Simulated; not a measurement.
Run report: Ti₄AlN₃, molecular dynamics (part 1 of 5)

The run: molecular dynamics of Ti₄AlN₃ (P6₃/mmc, 16 atoms in the cell). Method and program: DFT PBE, scalar-relativistic, plane waves, PAW, no spin polarisation.

The structure derives from an entry of the Crystallography Open Database. It belongs to a series of runs on one base structure; here: dynamics (NVT, Langevin thermostat) at 1500 K, volume × 1.1.

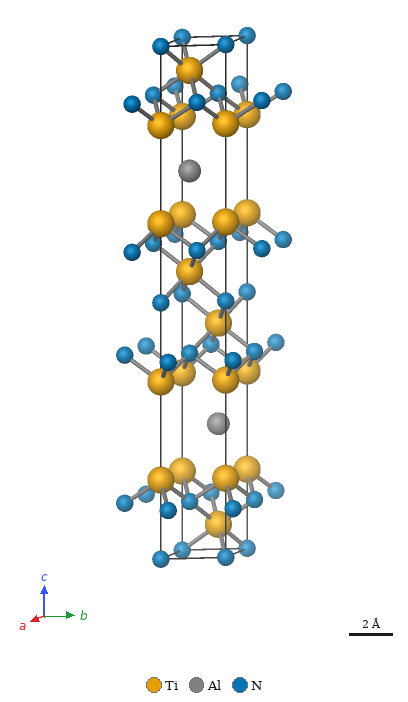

Fig. 1: The starting structure (ball-and-stick view of the cell of the calculation, seen slightly off an axis; bonded neighbours outside the cell are drawn too). An atom can appear more than once, as a periodic image.

**Input file**
```yaml
crystal:
  lattice:
    - [3.0895984784, 0.0, 0.0]
    - [-1.5447992392, 2.6756707698, 0.0]
    - [0.0, 0.0, 24.2223825278]
  atoms:
    - { symbol: Ti, position: [0.0, 0.0, 0.1541867825] }
    - { symbol: Ti, position: [0.0, 0.0, 0.6541867825] }
    - { symbol: Ti, position: [0.0, 0.0, 0.3458132175] }
    - { symbol: Ti, position: [0.0, 0.0, 0.8458132175] }
    - { symbol: Ti, position: [0.3333333333, 0.6666666667, 0.0538296588] }
    - { symbol: Ti, position: [0.6666666667, 0.3333333333, 0.5538296588] }
    - { symbol: Ti, position: [0.3333333333, 0.6666666667, 0.4461703412] }
    - { symbol: Ti, position: [0.6666666667, 0.3333333333, 0.9461703412] }
    - { symbol: Al, position: [0.3333333333, 0.6666666667, 0.25] }
    - { symbol: Al, position: [0.6666666667, 0.3333333333, 0.75] }
    - { symbol: "N", position: [0.0, 0.0, 0.0] }
    - { symbol: "N", position: [0.0, 0.0, 0.5] }
    - { symbol: "N", position: [0.6666666667, 0.3333333333, 0.1055294495] }
    - { symbol: "N", position: [0.3333333333, 0.6666666667, 0.6055294495] }
    - { symbol: "N", position: [0.6666666667, 0.3333333333, 0.3944705505] }
    - { symbol: "N", position: [0.3333333333, 0.6666666667, 0.8944705505] }
basis:
  ecutwfc: 420
kpoints:
  mp_grid: { grid: [6, 6, 1], shift: [0.5, 0.5, 0.0] }
hamiltonian:
  xc: pbe
scf:
  occupations: { method: fermi_dirac, width: 0.1293 }
  lower_state_search: "off"
  convergence: { dr2_threshold: 1.0e-07 }
output:
  forces: true
  stress: true
md:
  timestep: 2.0
  n_steps: 58
  ensemble: nvt_langevin
  temperature: 1500.0
  initial_velocities: maxwell_boltzmann
  seed: 61475
  friction: 0.02
```

Machine: 4 threads of Intel Xeon @ 2.50GHz (Skylake/Cascade Lake), 189 GiB of memory available, shared host.

Launch command:
```bash
dft run input.yaml --threads 4 --pin off --max-ram 9216MiB --backend cpu --events-out ev --progress --plain --runs-dir out
```

**Output**
```
Warning: md: disabling space-group detection — thermal motion breaks the input geometry's symmetry, so no spatial operation reduces the k-mesh or symmetrises the density; time reversal is kept, so that k and −k are solved as one point where they differ and the mesh holds both, and exact exchange and, on two spinor components, a DFT+U term hold to it where the run has them: on two components no moment then forms, and a state that bears one, which a typed moment (crystal.atoms[].spin; refused beside efield: under a hybrid functional) reaches, can lie lower, under hf by electronvolts; crystal.symmetry.detect: false (a key that needs symmetry detection or time reversal refuses this as the deck is read) with time_reversal: false beside it drops time reversal too
Warning: output.stress: scf.convergence.dr2_threshold = 1e-7 eV (the SCF's general default) is looser than the 1.6e-9 eV advised for a printed stress (1e-10 eV for each atom of the cell: 16). What an SCF threshold leaves in a stress goes as its square root, and in the free energy as the threshold itself, and one threshold admits the most on a small cell: of the crystals measured, under no hybrid functional and no lock of the moments, on runs that ended without the residual-converged pass, on stresses that held no estimate of that error, the worst erred by over 100 MPa in a component at 1e-7 eV an atom and by under 5 at 1e-10. Set scf.convergence.dr2_threshold to 1.6e-9 eV or tighter. The threshold is an SCF's pass mark: one that does not reach it within its budget of iterations ends unconverged, or closes short of it on a stop that the run arms, and scf.convergence.dr2_threshold's page says what that costs each kind of run
band count auto-derived: 84 (N_el = 132.0; filled up to band 66; 82 by the electrons, moments and atoms)
Engine: dft, x86_64-unknown-linux-gnu
Pseudopotentials: kind: paw
Pseudopotential: Ti, paw, valence charge 12, recommended cutoff 420 eV (normal), Ti.paw
Pseudopotential: Al, paw, valence charge 3, recommended cutoff 420 eV (normal), Al.paw
Pseudopotential: N, paw, valence charge 5, recommended cutoff 420 eV (normal), N.paw
Functional definition: PBE
  parameter kappa = 0.804
  parameter beta = 0.06672455060314922
  exchange = pbe_x(kappa = kappa, mu = beta*pi^2/3)
  correlation = pbe_c(beta = beta)
Crystal: 16 atoms, lattice volume = 200.240 Å³
Basis set: ecut = 420 eV, 3909 PW (Γ), exchange–correlation on 48×48×324 points (8 copies of the dense FFT grid, shifted against one another)
Bands: 84, of which v1, the nominal top of the filled ones, is band 66 counted from 1 (65 counted from 0)
Symmetry: 1 space group operations
k-points: 18 of 36 (time reversal used)
Non-local potential: Ti, projectors of the file, l = 0: 3, l = 1: 2, l = 2: 3, l = 3: 1
Non-local potential: Al, projectors of the file, l = 0: 2, l = 1: 2, l = 2: 1
Non-local potential: N, projectors of the file, l = 0: 2, l = 1: 2, l = 2: 1
PAW form: soft (Blöchl's): semilocal exchange-correlation on the pseudo side does not see the compensation charge
PAW one-centre angular grid: Ti, 590 points (default); XC on 64 Gauss nodes
PAW one-centre angular grid: Al, 110 points (default); XC on 64 Gauss nodes
PAW one-centre angular grid: N, 110 points (default); XC on 64 Gauss nodes
Initial density: superposition of atomic densities (neutral atoms: chi_scale 0, normalization atom), corrected by the library's trained network
Initial wavefunctions: pseudopotential atomic-orbital guess
Functional: x = pbe(κ = 0.804, μ = 0.2195149727645171), c = pbe(β = 0.06672455060314922)
SCF iter   1: F=—  HF=-23398.953579 eV  |F-HF|=—  |Δ(HF+E_count)|=         —  Δρ=2.56e-3  dr2=1.20e-1  ethr=1.77e-3  ⟨swp⟩=4.4  Hψ=5565  notcnv=0
preconditioner: auto → Kerker (q_TF=auto, 2.545 Å⁻¹)  [metal: Δε(μ)=0.060 eV  Ē_g=7.166 eV  σ=0.129 eV  W_gap=0.11  n_scr=60 (ndim 8)  ℏωp=21.6 eV  f_vac=0.000  D(μ)=5.31/eV (n_scr^D=16)]
SCF iter   2: F=—  HF=-23398.951678 eV  |F-HF|=—  |Δ(HF+E_count)|=   1.90e-3  Δρ=1.10e-3  dr2=3.01e-2  ethr=9.09e-5  ⟨swp⟩=1.5  Hψ=1755  notcnv=0
SCF iter   3: F=—  HF=-23398.951103 eV  |F-HF|=—  |Δ(HF+E_count)|=   5.75e-4  Δρ=3.60e-4  dr2=5.35e-3  ethr=2.28e-5  ⟨swp⟩=1.2  Hψ=1515  notcnv=0
SCF iter   4: F=—  HF=-23398.950857 eV  |F-HF|=—  |Δ(HF+E_count)|=   2.47e-4  Δρ=1.43e-4  dr2=1.80e-4  ethr=4.05e-6  ⟨swp⟩=1.8  Hψ=1577  notcnv=0
SCF iter   5: F=—  HF=-23398.950855 eV  |F-HF|=—  |Δ(HF+E_count)|=   1.31e-6  Δρ=6.58e-5  dr2=8.31e-6  ethr=1.36e-7  ⟨swp⟩=2.0  Hψ=1994  notcnv=0
SCF iter   6: F=—  HF=-23398.951121 eV  |F-HF|=—  |Δ(HF+E_count)|=   2.66e-4  Δρ=1.46e-5  dr2=1.08e-6  ethr=6.30e-9  ⟨swp⟩=2.0  Hψ=2148  notcnv=0
SCF iter   7: F=—  HF=-23398.951121 eV  |F-HF|=—  |Δ(HF+E_count)|=   2.10e-9  Δρ=5.29e-6  dr2=1.13e-7  ethr=8.20e-10  ⟨swp⟩=2.6  Hψ=2062  notcnv=0
SCF iter   8: F=-23398.951121 eV  HF=-23398.951121 eV  |F-HF|=1.02e-8  |Δ(HF+E_count)|=   8.34e-9  Δρ=1.58e-6  dr2=1.31e-8  ethr=7.58e-11  ⟨swp⟩=4.0  Hψ=4136  notcnv=0
SCF 1 converged in 8 iterations: F = -23398.951121 eV  dr2 = 1.31e-8
  greatest PAW one-centre occupation: 0.999 electrons in one spin orbital (limit 2), on the Ti atom at site 5 (counted from 0), in its partial waves of l = 0
md step     0: t =     0.00 fs  T =  1406.3 K  F+E_penalty+E_count = -23398.95112082 eV  E_kin = 2.908350 eV  P_inst = -15.1711 GPa  (8 SCF iters)
Initial density: handed on by an earlier stage of this run
Initial wavefunctions: those handed on with the density
iter 1 solved again at ethr=1.12e-3 eV; its pass at ethr=3.10e-3 eV (dr2=1.48e0 eV) is discarded
SCF iter   1: F=—  HF=-23398.916907 eV  |F-HF|=—  |Δ(HF+E_count)|=         —  Δρ=7.49e-3  dr2=1.48e0  ethr=1.12e-3  ⟨swp⟩=1.1  Hψ=8672  notcnv=0
preconditioner: auto → Kerker (q_TF=auto, 2.545 Å⁻¹)  [metal: Δε(μ)=0.066 eV  Ē_g=7.151 eV  σ=0.129 eV  W_gap=0.13  n_scr=60 (ndim 8)  ℏωp=21.6 eV  f_vac=0.000  D(μ)=5.05/eV (n_scr^D=16)]
SCF iter   2: F=—  HF=-23398.894059 eV  |F-HF|=—  |Δ(HF+E_count)|=   2.28e-2  Δρ=3.79e-3  dr2=6.37e-1  ethr=1.12e-3  ⟨swp⟩=1.0  Hψ=1512  notcnv=0
SCF iter   3: F=—  HF=-23398.878873 eV  |F-HF|=—  |Δ(HF+E_count)|=   1.52e-2  Δρ=8.38e-4  dr2=4.30e-2  ethr=4.83e-4  ⟨swp⟩=1.0  Hψ=1512  notcnv=0
SCF iter   4: F=—  HF=-23398.877593 eV  |F-HF|=—  |Δ(HF+E_count)|=   1.28e-3  Δρ=3.82e-4  dr2=3.47e-3  ethr=3.25e-5  ⟨swp⟩=1.2  Hψ=1569  notcnv=0
SCF iter   5: F=—  HF=-23398.877483 eV  |F-HF|=—  |Δ(HF+E_count)|=   1.09e-4  Δρ=1.70e-4  dr2=5.95e-4  ethr=2.63e-6  ⟨swp⟩=1.8  Hψ=1602  notcnv=0
SCF iter   6: F=—  HF=-23398.877469 eV  |F-HF|=—  |Δ(HF+E_count)|=   1.42e-5  Δρ=5.79e-5  dr2=5.49e-5  ethr=4.51e-7  ⟨swp⟩=1.7  Hψ=1542  notcnv=0
SCF iter   7: F=—  HF=-23398.877762 eV  |F-HF|=—  |Δ(HF+E_count)|=   2.93e-4  Δρ=2.36e-5  dr2=5.20e-6  ethr=4.16e-8  ⟨swp⟩=2.0  Hψ=2115  notcnv=0
SCF iter   8: F=—  HF=-23398.877762 eV  |F-HF|=—  |Δ(HF+E_count)|=   3.59e-7  Δρ=7.34e-6  dr2=4.95e-7  ethr=3.94e-9  ⟨swp⟩=2.1  Hψ=1794  notcnv=0
SCF iter   9: F=-23398.877762 eV  HF=-23398.877762 eV  |F-HF|=5.49e-8  |Δ(HF+E_count)|=   3.35e-8  Δρ=2.78e-6  dr2=5.94e-8  ethr=7.58e-11  ⟨swp⟩=4.0  Hψ=4501  notcnv=0
SCF 2 converged in 9 iterations: F = -23398.877762 eV  dr2 = 5.94e-8
  greatest PAW one-centre occupation: 0.999 electrons in one spin orbital (limit 2), on the Ti atom at site 4 (counted from 0), in its partial waves of l = 0
md step     1: t =     2.00 fs  T =  1137.0 K  F+E_penalty+E_count = -23398.87776172 eV  E_kin = 2.351567 eV  P_inst = -15.5394 GPa  (9 SCF iters)
[... from here on the SCF iterations and repeated set-up lines of each step are left out, up to the last step ...]
SCF 3 converged in 9 iterations: F = -23398.741559 eV  dr2 = 3.91e-8
md step     2: t =     4.00 fs  T =   895.0 K  F+E_penalty+E_count = -23398.74155877 eV  E_kin = 1.850969 eV  P_inst = -15.6347 GPa  (9 SCF iters)
SCF 4 converged in 9 iterations: F = -23398.559189 eV  dr2 = 3.37e-8
md step     3: t =     6.00 fs  T =   892.0 K  F+E_penalty+E_count = -23398.55918880 eV  E_kin = 1.844809 eV  P_inst = -15.3179 GPa  (9 SCF iters)
SCF 5 converged in 9 iterations: F = -23398.342046 eV  dr2 = 3.10e-8
md step     4: t =     8.00 fs  T =   854.1 K  F+E_penalty+E_count = -23398.34204592 eV  E_kin = 1.766411 eV  P_inst = -14.9323 GPa  (9 SCF iters)
SCF 6 converged in 7 iterations: F = -23398.125808 eV  dr2 = 4.29e-8
md step     5: t =    10.00 fs  T =   708.0 K  F+E_penalty+E_count = -23398.12580815 eV  E_kin = 1.464324 eV  P_inst = -14.6144 GPa  (7 SCF iters)
SCF 7 converged in 7 iterations: F = -23397.927344 eV  dr2 = 6.28e-8
md step     6: t =    12.00 fs  T =   717.9 K  F+E_penalty+E_count = -23397.92734412 eV  E_kin = 1.484812 eV  P_inst = -14.1338 GPa  (7 SCF iters)
SCF 8 converged in 8 iterations: F = -23397.758842 eV  dr2 = 1.41e-8
md step     7: t =    14.00 fs  T =   634.3 K  F+E_penalty+E_count = -23397.75884186 eV  E_kin = 1.311790 eV  P_inst = -13.7983 GPa  (8 SCF iters)
SCF 9 converged in 7 iterations: F = -23397.630983 eV  dr2 = 2.75e-8
md step     8: t =    16.00 fs  T =   723.5 K  F+E_penalty+E_count = -23397.63098340 eV  E_kin = 1.496397 eV  P_inst = -13.3757 GPa  (7 SCF iters)
SCF 10 converged in 7 iterations: F = -23397.545209 eV  dr2 = 9.96e-9
md step     9: t =    18.00 fs  T =   705.9 K  F+E_penalty+E_count = -23397.54520888 eV  E_kin = 1.459826 eV  P_inst = -13.2045 GPa  (7 SCF iters)
SCF 11 converged in 8 iterations: F = -23397.513196 eV  dr2 = 5.64e-8
md step    10: t =    20.00 fs  T =   723.7 K  F+E_penalty+E_count = -23397.51319575 eV  E_kin = 1.496715 eV  P_inst = -13.1732 GPa  (8 SCF iters)
SCF 12 converged in 7 iterations: F = -23397.519509 eV  dr2 = 7.65e-8
md step    11: t =    22.00 fs  T =   796.8 K  F+E_penalty+E_count = -23397.51950910 eV  E_kin = 1.648011 eV  P_inst = -13.2468 GPa  (7 SCF iters)
SCF 13 converged in 7 iterations: F = -23397.530730 eV  dr2 = 1.66e-8
md step    12: t =    24.00 fs  T =   852.8 K  F+E_penalty+E_count = -23397.53073041 eV  E_kin = 1.763769 eV  P_inst = -13.3683 GPa  (7 SCF iters)
SCF 14 converged in 6 iterations: F = -23397.527954 eV  dr2 = 8.64e-8
md step    13: t =    26.00 fs  T =   714.4 K  F+E_penalty+E_count = -23397.52795374 eV  E_kin = 1.477482 eV  P_inst = -13.6454 GPa  (6 SCF iters)
SCF 15 converged in 7 iterations: F = -23397.523398 eV  dr2 = 7.04e-8
md step    14: t =    28.00 fs  T =   755.0 K  F+E_penalty+E_count = -23397.52339756 eV  E_kin = 1.561517 eV  P_inst = -13.6672 GPa  (7 SCF iters)
SCF 16 converged in 7 iterations: F = -23397.523849 eV  dr2 = 6.56e-8
md step    15: t =    30.00 fs  T =   840.8 K  F+E_penalty+E_count = -23397.52384891 eV  E_kin = 1.738905 eV  P_inst = -13.5716 GPa  (7 SCF iters)
SCF 17 converged in 8 iterations: F = -23397.527188 eV  dr2 = 2.05e-8
md step    16: t =    32.00 fs  T =   729.5 K  F+E_penalty+E_count = -23397.52718833 eV  E_kin = 1.508659 eV  P_inst = -13.6884 GPa  (8 SCF iters)
SCF 18 converged in 7 iterations: F = -23397.529448 eV  dr2 = 9.14e-8
md step    17: t =    34.00 fs  T =   859.9 K  F+E_penalty+E_count = -23397.52944804 eV  E_kin = 1.778390 eV  P_inst = -13.5550 GPa  (7 SCF iters)
SCF 19 converged in 8 iterations: F = -23397.506394 eV  dr2 = 6.99e-8
md step    18: t =    36.00 fs  T =   935.6 K  F+E_penalty+E_count = -23397.50639443 eV  E_kin = 1.934987 eV  P_inst = -13.4353 GPa  (8 SCF iters)
SCF 20 converged in 8 iterations: F = -23397.454194 eV  dr2 = 1.29e-8
md step    19: t =    38.00 fs  T =   882.7 K  F+E_penalty+E_count = -23397.45419416 eV  E_kin = 1.825606 eV  P_inst = -13.3770 GPa  (8 SCF iters)
SCF 21 converged in 9 iterations: F = -23397.396010 eV  dr2 = 6.08e-8
md step    20: t =    40.00 fs  T =   865.5 K  F+E_penalty+E_count = -23397.39601027 eV  E_kin = 1.789929 eV  P_inst = -13.2203 GPa  (9 SCF iters)
SCF 22 converged in 7 iterations: F = -23397.341138 eV  dr2 = 8.27e-8
md step    21: t =    42.00 fs  T =   814.0 K  F+E_penalty+E_count = -23397.34113794 eV  E_kin = 1.683513 eV  P_inst = -13.0524 GPa  (7 SCF iters)
SCF 23 converged in 8 iterations: F = -23397.311189 eV  dr2 = 1.91e-8
md step    22: t =    44.00 fs  T =   919.7 K  F+E_penalty+E_count = -23397.31118877 eV  E_kin = 1.902034 eV  P_inst = -12.7321 GPa  (8 SCF iters)
SCF 24 converged in 7 iterations: F = -23397.303050 eV  dr2 = 3.73e-8
md step    23: t =    46.00 fs  T =  1125.4 K  F+E_penalty+E_count = -23397.30305033 eV  E_kin = 2.327472 eV  P_inst = -12.3878 GPa  (7 SCF iters)
SCF 25 converged in 7 iterations: F = -23397.259918 eV  dr2 = 4.80e-8
md step    24: t =    48.00 fs  T =  1032.3 K  F+E_penalty+E_count = -23397.25991829 eV  E_kin = 2.134948 eV  P_inst = -12.3024 GPa  (7 SCF iters)
SCF 26 converged in 7 iterations: F = -23397.186182 eV  dr2 = 3.30e-8
md step    25: t =    50.00 fs  T =  1155.5 K  F+E_penalty+E_count = -23397.18618238 eV  E_kin = 2.389857 eV  P_inst = -11.8927 GPa  (7 SCF iters)
SCF 27 converged in 7 iterations: F = -23397.085835 eV  dr2 = 1.43e-8
md step    26: t =    52.00 fs  T =  1008.0 K  F+E_penalty+E_count = -23397.08583487 eV  E_kin = 2.084748 eV  P_inst = -11.7337 GPa  (7 SCF iters)
SCF 28 converged in 7 iterations: F = -23396.988420 eV  dr2 = 8.35e-8
md step    27: t =    54.00 fs  T =   885.2 K  F+E_penalty+E_count = -23396.98841988 eV  E_kin = 1.830834 eV  P_inst = -11.5525 GPa  (7 SCF iters)
SCF 29 converged in 8 iterations: F = -23396.939341 eV  dr2 = 2.06e-8
md step    28: t =    56.00 fs  T =   991.9 K  F+E_penalty+E_count = -23396.93934052 eV  E_kin = 2.051449 eV  P_inst = -11.1905 GPa  (8 SCF iters)
SCF 30 converged in 7 iterations: F = -23396.919959 eV  dr2 = 2.51e-8
md step    29: t =    58.00 fs  T =   964.0 K  F+E_penalty+E_count = -23396.91995930 eV  E_kin = 1.993748 eV  P_inst = -10.9895 GPa  (7 SCF iters)
SCF 31 converged in 9 iterations: F = -23396.912733 eV  dr2 = 2.96e-8
md step    30: t =    60.00 fs  T =  1080.9 K  F+E_penalty+E_count = -23396.91273271 eV  E_kin = 2.235547 eV  P_inst = -10.6362 GPa  (9 SCF iters)
SCF 32 converged in 8 iterations: F = -23396.910206 eV  dr2 = 2.07e-8
md step    31: t =    62.00 fs  T =  1077.9 K  F+E_penalty+E_count = -23396.91020617 eV  E_kin = 2.229207 eV  P_inst = -10.4228 GPa  (8 SCF iters)
SCF 33 converged in 7 iterations: F = -23396.901626 eV  dr2 = 8.29e-8
md step    32: t =    64.00 fs  T =   947.2 K  F+E_penalty+E_count = -23396.90162555 eV  E_kin = 1.958882 eV  P_inst = -10.3554 GPa  (7 SCF iters)
SCF 34 converged in 7 iterations: F = -23396.899070 eV  dr2 = 9.69e-8
md step    33: t =    66.00 fs  T =   934.9 K  F+E_penalty+E_count = -23396.89906967 eV  E_kin = 1.933504 eV  P_inst = -10.1852 GPa  (7 SCF iters)
SCF 35 converged in 7 iterations: F = -23396.929943 eV  dr2 = 1.64e-8
md step    34: t =    68.00 fs  T =   912.3 K  F+E_penalty+E_count = -23396.92994253 eV  E_kin = 1.886748 eV  P_inst = -10.0711 GPa  (7 SCF iters)
SCF 36 converged in 7 iterations: F = -23396.993046 eV  dr2 = 4.14e-8
md step    35: t =    70.00 fs  T =  1068.4 K  F+E_penalty+E_count = -23396.99304611 eV  E_kin = 2.209525 eV  P_inst = -9.7901 GPa  (7 SCF iters)
SCF 37 converged in 7 iterations: F = -23397.065558 eV  dr2 = 2.86e-8
md step    36: t =    72.00 fs  T =  1367.1 K  F+E_penalty+E_count = -23397.06555754 eV  E_kin = 2.827394 eV  P_inst = -9.3392 GPa  (7 SCF iters)
SCF 38 converged in 8 iterations: F = -23397.145587 eV  dr2 = 5.57e-9
md step    37: t =    74.00 fs  T =  1430.0 K  F+E_penalty+E_count = -23397.14558747 eV  E_kin = 2.957506 eV  P_inst = -9.1545 GPa  (8 SCF iters)
SCF 39 converged in 8 iterations: F = -23397.228028 eV  dr2 = 8.00e-9
```

Time and hardware: the PBE dynamics run behind this (16 atoms in its input) took 15 min of wall time on 4 threads of Intel Xeon at 2.5 GHz (Skylake/Cascade Lake). The machine was shared, so the time is rough. The program was a development build.
